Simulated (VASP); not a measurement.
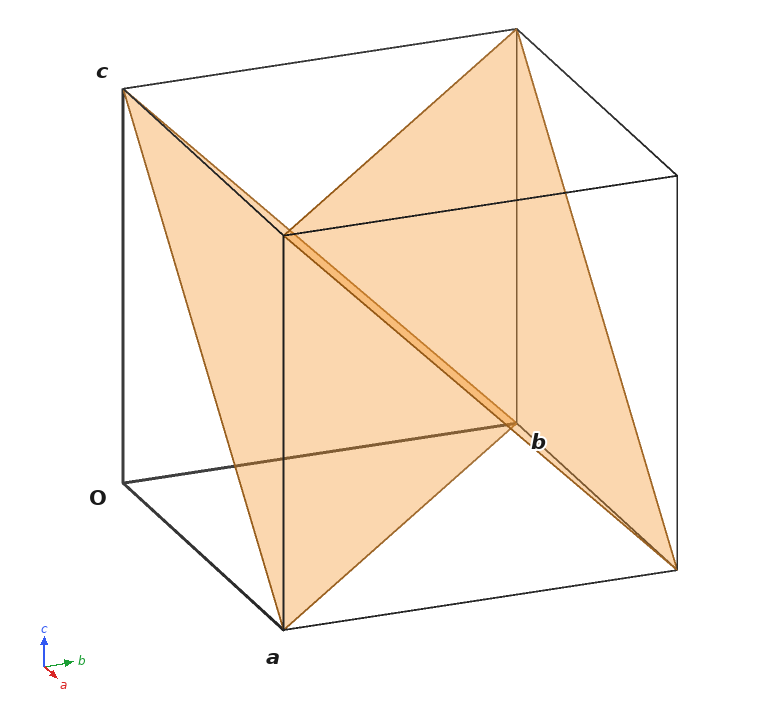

Crystal: CrGe, a cell listed in the Materials Project, as set up for an electronic-structure calculation. Every member of one family of equally spaced planes, hx + ky + lz = a whole number, that cuts the unit cell is shaded (one member passes through the origin O, touching the cell only at an edge or corner). Geometry calculated from the standardised cell; symmetry tolerance 0.002 Å.

a = 4.768 Å, b = 4.768 Å, c = 4.768 Å, α = 90.00°, β = 90.00°, γ = 90.00°.

**What are the Miller indices?**

(1 1 1); the opposite sign names the same planes. The member next to the origin meets the axes a at 1, b at 1, c at 1.

**What is the spacing?**

d = 2.753 Å.

**The space group is No. 198, P2₁3. How many reflections hkl are equivalent to this one (itself included), and does it occur?**

8 reflections are equivalent in the Laue class m-3. The space group allows the reflection.

The PBE single point behind this (8 atoms in its input) took 7.6 min (wall time) on one MPI rank of AMD EPYC 7R43 (Zen 3). Launch command: `mpirun -np 1 vasp_std > vasp.out`. The host was shared with other jobs, which can slow a run.
